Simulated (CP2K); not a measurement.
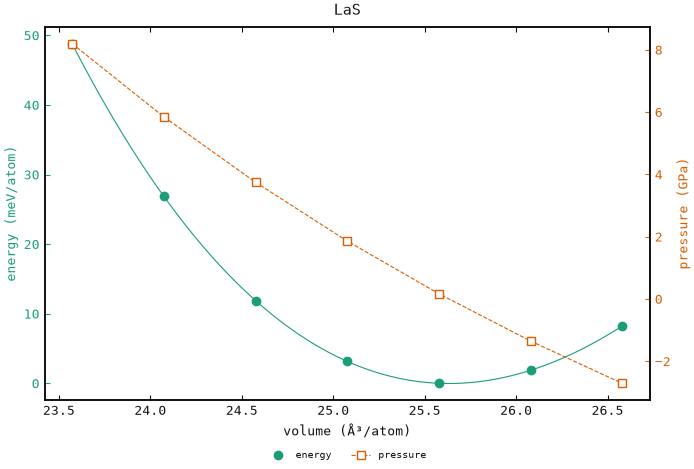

Plotted: energy and pressure against volume for LaS, space group Fm-3m (No. 225).

Cell as given: a = 4.139 Å, b = 4.139 Å, c = 4.139 Å, α = 60.00°, β = 60.00°, γ = 60.00°; 2 atoms.

Method: DFT in Gaussian orbitals with a plane-wave density, no spin polarisation; energies at scaled volumes of the given cell, shape and fractions fixed, counted from the fit's minimum, third-order Birch-Murnaghan fit (CP2K 2026.2). Level: PBE.

- k mesh: 8×8×8
- occupations: Fermi–Dirac
- smearing width: 0.05 eV
- potentials: GTH PBE with UZH TZVP basis
- density cutoff: 6123 eV
- program settings: ngrids 4, basis sets La TZVP-MOLOPT-SR-GTH-q11, basis sets S TZVP-MOLOPT-PBE-GTH-q6, cutoff ry 450 Ry, rel cutoff ry 60 Ry

Tabulate the plotted points.

```json
{"volume (Å³/atom)": "23.57", "energy (meV/atom)": "48.80", "pressure (GPa)": "8.20"}
{"volume (Å³/atom)": "24.07", "energy (meV/atom)": "26.87", "pressure (GPa)": "5.85"}
{"volume (Å³/atom)": "24.57", "energy (meV/atom)": "11.90", "pressure (GPa)": "3.75"}
{"volume (Å³/atom)": "25.08", "energy (meV/atom)": "3.17", "pressure (GPa)": "1.86"}
{"volume (Å³/atom)": "25.58", "energy (meV/atom)": "0.03", "pressure (GPa)": "0.17"}
{"volume (Å³/atom)": "26.08", "energy (meV/atom)": "1.91", "pressure (GPa)": "-1.35"}
{"volume (Å³/atom)": "26.58", "energy (meV/atom)": "8.29", "pressure (GPa)": "-2.71"}
```

Run time: the PBE equation of state behind this (2 atoms in its input) needed 10 min on one thread of Arm Neoverse V2. The host was shared, so the time is rough.
